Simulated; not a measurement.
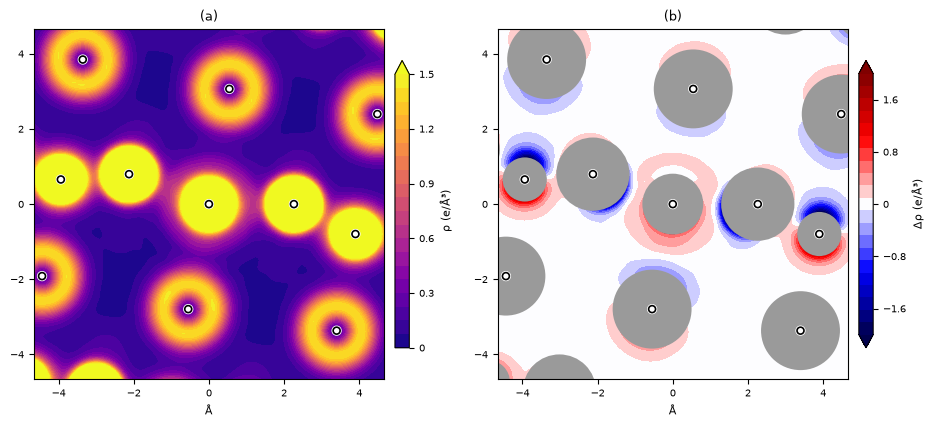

A point defect in BaTiO3, in a 40-site supercell (relaxed): (a) valence pseudo-density and (b) its difference from the perfect crystal, on a plane through the defect site (centre) and two of its neighbours; periodic copies of the defect may show near the edges. Circles mark nuclei; grey discs cover the cores in (b).

Host space group Amm2; k mesh 2×2×2, Gaussian smearing of 0.05 eV; spin-polarised. Periodic copies of the defect are only 8.0 Å apart, so its states may overlap. The defect started at one place with small seeded moments; other sites and spin states weren't tried.

All numbers below come from DFT PBE, scalar-relativistic, plane waves, PAW.

Which defect is it: a titanium vacancy, an oxygen vacancy or Se on an oxygen site?

Se on an oxygen site: the site holds an atom whose density differs from that of its host twins. Counted by group, the number of valence electrons is unchanged (the map also holds the semicore shells that the PAW files keep).

Cost: 3 timed runs behind this (inputs of 40 atoms) took 9.7 s to 5.3 min of wall time each, on 4 threads of Arm Neoverse V2. Launch command: `dft run input.yaml --threads 4 --pin off --max-ram 10240MiB --backend cpu --events-out ev --progress --plain --runs-dir out`. The machines were shared, and the program was a development build.
